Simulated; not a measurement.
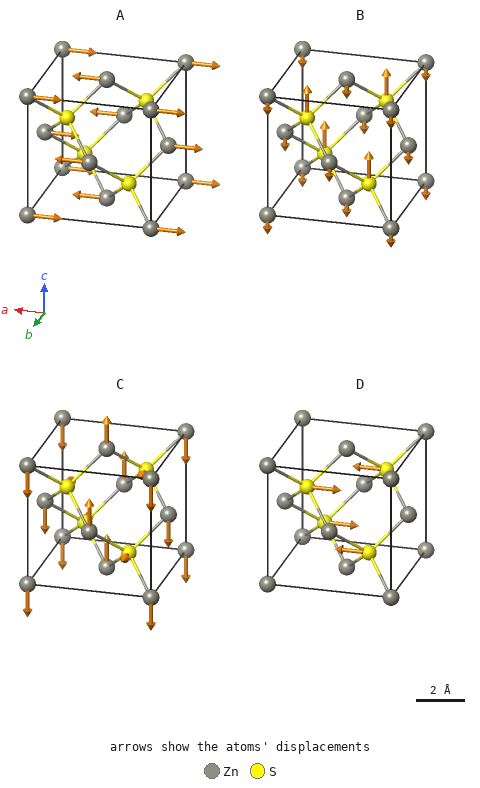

Four modes of crystalline ZnS at the zone centre of a doubled cell, in no order (one member of each degenerate set). The orange arrows are the displacements of the atoms (eigenvector over the root of the mass), of arbitrary overall length and sign. A ball-and-stick model of the conventional cell (2 times the calculation's cell), seen from a free direction. Lengths and directions refer to the drawn axes.

These are results of DFT r2SCAN, scalar-relativistic, plane waves, PAW, not measurements. Set-up: plane-wave cutoff 500 eV; k-point mesh 6 × 6 × 4; occupations gaussian; smearing width 0.05 eV; no spin polarisation.

Frequencies are those without the non-analytic (LO–TO) term.

**Rank the modes by frequency, softest first.**

C (94 cm⁻¹), A (210 cm⁻¹), B (268 cm⁻¹), D (323 cm⁻¹). C, doubly degenerate: Atoms of one kind move against one another, with no net shift of any sublattice; it mainly bends the S–Zn bonds; the kinetic energy is shared as Zn 85 %, S 15 %. A, non-degenerate: The S atoms stay at rest; atoms of one kind move against one another, with no net shift of their sublattice. B, triply degenerate: The S sublattice moves against the Zn sublattice, along c; the kinetic energy is shared as S 67 %, Zn 33 %. D, non-degenerate: The Zn atoms stay at rest; atoms of one kind move against one another, with no net shift of their sublattice.

The r2SCAN phonon run behind this took 23 s on 2 threads of virtual AMD Turin (Zen 5), with a peak memory of 0.74 GiB. Command: `dft run input.yaml --threads 2 --pin off --max-ram 5120MiB --backend cpu --events-out ev --progress --plain --runs-dir out`. The host was shared, so the time is rough. The program was a development build.
